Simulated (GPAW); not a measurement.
# Al (Aluminum) (Fm-3m) in GPAW: equation of state

How stiff is Al (Aluminum) in PBEsol, and what volume does it want? The cell is scaled to several volumes.

All numbers are computed with GPAW 26.7.0; they aren't measurements. Logs are shortened: lines on timing, memory, paths and dates and some standing lists are left out, and cuts for length are marked. The log counts tension as positive stress, the text compression.

**Experimental background.**

“The interpretation of polycrystalline coherent inelastic neutron scattering from aluminium”, 2013, pmc:3831299 quotes, for a bulk crystal of Al: bulk modulus 76.9 GPa.

How close the calculation comes is told below.

### Step 1. The structure

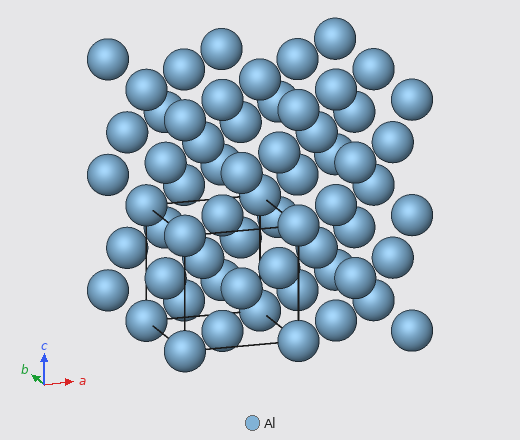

The structure, seen slightly off an axis (aluminium light blue).

### Step 2. Equation of state, PBEsol

run.py reads:

```python
from ase import Atoms
from ase.eos import EquationOfState
from ase.io import Trajectory
from ase.units import GPa
from gpaw import GPAW, PW, setup_paths

setup_paths.insert(0, '.')

atoms = Atoms(['Al'],
              cell=[[0.0, 2.024805, 2.024805],
                    [2.024805, 0.0, 2.024805],
                    [2.024805, 2.024805, 0.0]],
              scaled_positions=[[0.0, 0.0, 0.0]],
              pbc=True)

traj = Trajectory('eos.traj', 'w')
volumes, energies = [], []
for x in [0.94, 0.96, 0.98, 1.0, 1.02, 1.04, 1.06]:
    a = atoms.copy()
    a.set_cell(atoms.cell * x**(1 / 3), scale_atoms=True)
    calc = GPAW(mode=PW(600),
                xc='PBEsol',
                kpts={'size': (11, 11, 11), 'gamma': True},
                occupations={'name': 'fermi-dirac', 'width': 0.05},
                nbands=7,
                convergence={'density': 1e-05, 'energy': 1e-05},
                maxiter=150,
                txt=f'eos-{x:.2f}.txt')
    a.calc = calc
    energies.append(a.get_potential_energy(force_consistent=True))
    volumes.append(a.get_volume())
    p = -a.get_stress()[:3].mean() / GPa
    calc.write(f'eos-{x:.2f}.gpw')
    traj.write(a)
    print(f'{x:.2f} {volumes[-1]:10.4f} A^3 {energies[-1]:14.6f} eV {p:9.3f} GPa', flush=True)

v0, e0, B = EquationOfState(volumes, energies, eos='birchmurnaghan').fit()
print(f'V0 = {v0:.4f} A^3, E0 = {e0:.6f} eV, B0 = {B / GPa:.2f} GPa')
```

Potentials or basis: PAW data sets generated in the run's folder for this functional, pw.

On the command line:

```bash
> gpaw-setup -f PBEsol Al
> OMP_NUM_THREADS=1 python run.py
```

Output:

```text
__  _  _
 | _ |_)|_||  |
 |__||  | ||/\| - 26.7.0

Input parameters:
  mode=PW(ecut=600.0),
  convergence={'density': 1e-05, 'energy': 1e-05},
  kpts=MonkhorstPack(size=(11, 11, 11), gamma=True),
  maxiter=150,
  nbands=7,
  occupations=Occupations(name='fermi-dirac', width=0.05),
  xc=XC(name='PBEsol')

Diagonalizing LCAO Hamiltonian
Converting LCAO to pw mode

       Al

Atoms  # Å, Bohr magnetons
|   | symbol |        x |        y |        z |    initial magnetic moments |
|---|--------|----------|----------|----------|-----------------------------|
| 0 |     Al | 0.000000 | 0.000000 | 0.000000 | ( 0.0000,  0.0000,  0.0000) |

Unit cell  # Å
| periodic |        x |        y |        z |  lengths |    angles |
|----------|----------|----------|----------|----------|-----------|
|      yes | 0.000000 | 1.983471 | 1.983471 | 2.805051 | 60.000000 |
|      yes | 1.983471 | 0.000000 | 1.983471 | 2.805051 | 60.000000 |
|      yes | 1.983471 | 1.983471 | 0.000000 | 2.805051 | 60.000000 |

Number of symmetries: 48
Symmetry operations  # r_c * U_cc + t_c -> r_c
|    | kind |            matrix            |
|----|------|------------------------------|
|  0 |  σ   |  1, 0, 0,  1, 0,-1,  1,-1, 0 |
|  1 |  C2  |  1, 0, 0,  1,-1, 0,  1, 0,-1 |
|  2 |  E   |  1, 0, 0,  0, 1, 0,  0, 0, 1 |
|  3 |  σ   |  1, 0, 0,  0, 0, 1,  0, 1, 0 |
|  4 |  C4  |  1, 0,-1,  1, 0, 0,  1,-1, 0 |
|  5 |  S6  |  1, 0,-1,  1,-1, 0,  1, 0, 0 |
|  6 |  σ   |  1, 0,-1,  0, 1,-1,  0, 0,-1 |
|  7 |  C3  |  1, 0,-1,  0, 0,-1,  0, 1,-1 |
|  8 |  S6  |  1,-1, 0,  1, 0, 0,  1, 0,-1 |
|  9 |  C4  |  1,-1, 0,  1, 0,-1,  1, 0, 0 |
| 10 |  C3  |  1,-1, 0,  0,-1, 1,  0,-1, 0 |
| 11 |  σ   |  1,-1, 0,  0,-1, 0,  0,-1, 1 |
| 12 |  σ   |  0, 1, 0,  1, 0, 0,  0, 0, 1 |
| 13 |  C4  |  0, 1, 0,  0, 1,-1, -1, 1, 0 |
| 14 |  C3  |  0, 1, 0,  0, 0, 1,  1, 0, 0 |
| 15 |  S6  |  0, 1, 0, -1, 1, 0,  0, 1,-1 |
| 16 |  C2  |  0, 1,-1,  1, 0,-1,  0, 0,-1 |
| 17 |  σ   |  0, 1,-1,  0, 1, 0, -1, 1, 0 |
| 18 |  S4  |  0, 1,-1,  0, 0,-1,  1, 0,-1 |
| 19 |  C4  |  0, 1,-1, -1, 1, 0,  0, 1, 0 |
| 20 |  C3  |  0, 0, 1,  1, 0, 0,  0, 1, 0 |
| 21 |  σ   |  0, 0, 1,  0, 1, 0,  1, 0, 0 |
| 22 |  S6  |  0, 0, 1,  0,-1, 1, -1, 0, 1 |
| 23 |  C4  |  0, 0, 1, -1, 0, 1,  0,-1, 1 |
| 24 |  S4  |  0, 0,-1,  1, 0,-1,  0, 1,-1 |
| 25 |  C3  |  0, 0,-1,  0, 1,-1,  1, 0,-1 |
| 26 |  C2  |  0, 0,-1,  0,-1, 0, -1, 0, 0 |
| 27 |  S6  |  0, 0,-1, -1, 0, 0,  0,-1, 0 |
| 28 |  S4  |  0,-1, 1,  1,-1, 0,  0,-1, 0 |
| 29 |  C4  |  0,-1, 1,  0, 0, 1, -1, 0, 1 |
| 30 |  C2  |  0,-1, 1,  0,-1, 0,  1,-1, 0 |
| 31 |  σ   |  0,-1, 1, -1, 0, 1,  0, 0, 1 |
| 32 |  C3  |  0,-1, 0,  1,-1, 0,  0,-1, 1 |
| 33 |  S6  |  0,-1, 0,  0, 0,-1, -1, 0, 0 |
| 34 |  S4  |  0,-1, 0,  0,-1, 1,  1,-1, 0 |
| 35 |  C2  |  0,-1, 0, -1, 0, 0,  0, 0,-1 |
| 36 |  C2  | -1, 1, 0,  0, 1, 0,  0, 1,-1 |
| 37 |  S6  | -1, 1, 0,  0, 1,-1,  0, 1, 0 |
| 38 |  S4  | -1, 1, 0, -1, 0, 1, -1, 0, 0 |
| 39 |  C3  | -1, 1, 0, -1, 0, 0, -1, 0, 1 |
| 40 |  S6  | -1, 0, 1,  0, 0, 1,  0,-1, 1 |
| 41 |  C2  | -1, 0, 1,  0,-1, 1,  0, 0, 1 |
| 42 |  C3  | -1, 0, 1, -1, 1, 0, -1, 0, 0 |
| 43 |  S4  | -1, 0, 1, -1, 0, 0, -1, 1, 0 |
| 44 |  C2  | -1, 0, 0,  0, 0,-1,  0,-1, 0 |
| 45 |  i   | -1, 0, 0,  0,-1, 0,  0, 0,-1 |
| 46 |  σ   | -1, 0, 0, -1, 1, 0, -1, 0, 1 |
| 47 |  C2  | -1, 0, 0, -1, 0, 1, -1, 1, 0 |

BZ-sampling:
  Number of BZ points: 1331
  Number of IBZ points: 56

  Monkhorst-Pack size: [11, 11, 11]
  Monkhorst-Pack shift: [0, 0, 0]

K-points  # in reciprocal-cell coordinates
|     |                                coordinates |     weight |
|-----|--------------------------------------------|------------|
|   0 | (  0.00000000,   0.00000000,   0.00000000) | 0.00075131 |
|   1 | (  0.09090909,   0.09090909,   0.00000000) | 0.00450789 |
|   2 | (  0.09090909,   0.09090909,   0.09090909) | 0.00601052 |
|   3 | (  0.18181818,   0.09090909,   0.09090909) | 0.00901578 |
|   4 | (  0.18181818,   0.18181818,   0.00000000) | 0.00450789 |
|   5 | (  0.18181818,   0.18181818,   0.09090909) | 0.01803156 |
|   6 | (  0.18181818,   0.18181818,   0.18181818) | 0.00601052 |
|   7 | (  0.27272727,   0.18181818,   0.09090909) | 0.01803156 |
|   8 | (  0.27272727,   0.18181818,   0.18181818) | 0.01803156 |
|   9 | (  0.27272727,   0.27272727,   0.00000000) | 0.00450789 |
| ... |                                            |            |
|  55 | (  0.45454545,   0.45454545,   0.45454545) | 0.00601052 |

Plane wave coefficients: 534
Cutoff: 600.0 eV

Spin-components: 1 (collinear spins)
Bands:           7
Projectors:      5
Spin-degeneracy: 2
Datatype:        complex128

Parallelization:
  kpt:    1
  domain: 1
  band:   1

Density:
  Valence electrons: 3.0
  Components: 1
  Grid points: [16 16 16]
  Charge: 0.0  # |e|

Potential:
  Grid points: [16 16 16]

species:
  Al:
    name:    Aluminium
    Z:       13.0
    valence: 3
    core:    10
    charge:  0.0  # [|e|]
    compensation charges:
      type: gauss
      rc: 0.34  # [Å]
      lmax: 2
    cutoffs:
      filter: 1.91  # [Å]
      core: 2.36  # [Å]
    projectors
    | kind |    occ | energy [eV] | rcut [Å] |
    |------|--------|-------------|----------|
    |   3s |  2.000 |      -7.715 |    1.085 |
    |   3p |  1.000 |      -2.689 |    1.085 |
    |    s |        |      19.497 |    1.085 |
    |    p |        |      24.522 |    1.085 |
    |    d |        |       0.000 |    1.085 |

    Using partial waves for Al as LCAO basis

Reference energy: -6590.127727  # eV

eigensolver:
  PPCG
  Converge bands: occupied
  niter=2

density mixing:
  MSR1-Mixer
  Pratt-step length: 0.05
  Maximum mixing coefficient: 0.75
  Old densities: 10
  SVD Regularization: 0.005
  Good broyden scale: 1.0
  Trust region scale: 1.0
  Backstep threshold: 4.0
  History deletion threshold: 6.0
  Fourier metric: weight=20.0, sigma=0.015

occupation numbers:
  Fermi-Dirac:
    width: 0.0500  # eV

poisson solver:
  ecut: 4800.0  # eV

xc functional:
  name: PBEsol with 2 nearest neighbor stencil

convergence criteria:
- Maximum integral of absolute [dens]ity change: 1e-05 electrons / valence electron
- Maximum [total energy] change in last 3 cyles: 1e-05 eV / valence electron
- Maximum integral of absolute [eigenst]ate change: 4e-08 eV^2 / valence electron
maximum number of iterations: 150

SCF iterations
|iter     | |      energy | eigst |  dens |
|---------|-|-------------|-------|-------|
|iter:   1| |   -4.086568 | -0.23 |       |
|iter:   2| |   -4.086715 | -3.48 | -0.99 |
|iter:   3| |   -4.086556 | -3.16 | -1.01 |
|iter:   4| |   -4.086937 | -3.93 | -1.57 |
|iter:   5| |   -4.086946 | -6.17 | -2.96 |
|iter:   6| |   -4.086948c| -6.71 | -3.38 |
|iter:   7| |   -4.086948c| -8.79c| -4.65 |
|iter:   8| |   -4.086948c| -9.57c| -5.18c|

Converged in 8 steps
Energy contributions relative to reference atoms: (reference = -6590.127727)

Energy contributions:
  Kinetic:           6.102753
  Coulomb:          -3.663759
  Zero:             -0.008530
  External:          0.000000
  Xc:               -6.515481
  Entropy:          -0.003864
  Spinorbit:         0.000000
  ----------------------------
  Free energy:      -4.088880
  Extrapolated:     -4.086948

dipole moment: (-6.812661, -6.812661, -6.812661)  # |e|*Ang

Fermi level: 7.644
Eigenvalues  # (at kpt = [0.000, 0.000, 0.000])
| band index |      eig [eV] | occ [0-2] |
|------------|---------------|-----------|
|          0 |        -3.877 |     2.000 |
|          1 |        20.581 |     0.000 |
|          2 |        20.581 |     0.000 |
|          3 |        20.581 |     0.000 |
|          4 |        22.482 |     0.000 |
|          5 |        22.482 |     0.000 |
|          6 |        22.482 |     0.000 |

No gap
No difference between direct/indirect transitions

Stress tensor  # eV/Ang^3
|         x |         y |         z |
|-----------|-----------|-----------|
| -0.022486 | -0.000000 | -0.000000 |
| -0.000000 | -0.022486 |  0.000000 |
| -0.000000 |  0.000000 | -0.022486 |

# Writing to eos-0.94.gpw (mode='')
```

Run time: 42 s. Hardware: 1 thread of Intel Xeon Platinum 8375C at 2.90GHz (Ice Lake), shared host; peak memory 0.17 GiB.

Results:

- Equilibrium volume: 16.24 Å³/atom
- Bulk modulus: 84 GPa
- Pressure derivative of the bulk modulus: 4.5

Energy against volume, from the lowest point:
| volume (Å³/atom) | energy (meV/atom) |
| --- | --- |
| 15.607 | 6.84 |
| 15.939 | 1.46 |
| 16.271 | 0.00 |
| 16.603 | 2.05 |
| 16.935 | 7.23 |
| 17.267 | 15.23 |
| 17.599 | 25.73 |

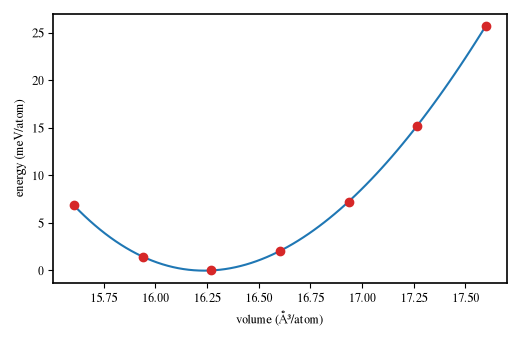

E(V) and its fit.

### Step 3. Comparison with measurements

Step 2. Against the measured bulk modulus of Al, 76.9 GPa (quoted in “The interpretation of polycrystalline coherent inelastic neutron scattering from aluminium”, 2013, pmc:3831299), the calculated 84 GPa is off by +8.7 %. The fit is for a static lattice scaled at fixed shape and fixed fractional positions. The cell as given is a measured one (16.60 Å³/atom); PBEsol puts the equilibrium volume -2.2 % from it, thermal expansion not counted.
